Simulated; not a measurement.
System: TlBi₂, space group P6/mmm (No. 191).

Input of the run:
```
crystal:
  lattice:
    - [5.7179795011, 0.0, 0.0]
    - [-2.8589897506, 4.9519155063, 0.0]
    - [0.0, 0.0, 3.4443748266]
  atoms:
    - { symbol: Bi, position: [0.6666666667, 0.3333333333, 0.5] }
    - { symbol: Bi, position: [0.3333333333, 0.6666666667, 0.5] }
    - { symbol: Tl, position: [0.0, 0.0, 0.0] }
basis:
  ecutwfc: 420
  ecutrho_ratio: 4
kpoints:
  mp_grid: { grid: [8, 8, 10] }
hamiltonian:
  xc: pbe
scf:
  occupations: { method: methfessel_paxton, width: 0.2 }
output: {}
phonons:
  supercell: [2, 2, 2]
  qpath:
    path:
      - [[0.0, 0.0, 0.0], [0.5, 0.0, 0.0], [0.33333333, 0.33333333, 0.0], [0.0, 0.0, 0.0], [0.0, 0.0, 0.5], [0.5, 0.0, 0.5], [0.33333333, 0.33333333, 0.5], [0.0, 0.0, 0.5]]
      - [[0.5, 0.0, 0.5], [0.5, 0.0, 0.0]]
      - [[0.33333333, 0.33333333, 0.5], [0.33333333, 0.33333333, 0.0]]
    npoints: 6
  electrical_resistivity: { mesh: [16, 16, 20], temperatures: [50, 100, 200, 300, 500] }
  superconductivity: { mesh: [16, 16, 20], eliashberg_equations: false }
```

Launched with:
```bash
dft run input.yaml --threads 8 --pin off --max-ram 15360MiB --backend cpu --events-out ev --progress --plain --runs-dir out
```

Calculation: plane-wave density functional theory, PAW datasets, Methfessel-Paxton smearing 0.2 eV: Eliashberg function alpha2F from a displaced supercell, averaged over each step of the axis. Level: PBE, no spin polarisation.

```
    setting      value
    PAW set     soft_2
wave cutoff     420 eV
     k mesh     8×8×10
  supercell  (2, 2, 2)
  fine mesh   16×16×20
```

Predict the Eliashberg function α²F against phonon energy.

The strongest peak lies near 2.6 meV, with others near 4.3, 7.2 and 7.5 meV; the spectrum ends near 9.0 meV.

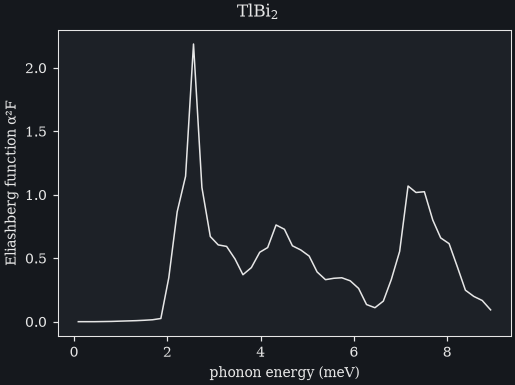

Limits of the calculation: no spin-orbit coupling, which matters for these elements; not converged in the fine mesh; small supercell, couplings not converged in it.

The PBE phonon run behind this took 2.4 min of wall time on 8 threads of Intel Xeon 6975P-C (Granite Rapids), with a peak memory of 8.7 GiB. The host was shared, so the time is rough. The program was a development build.
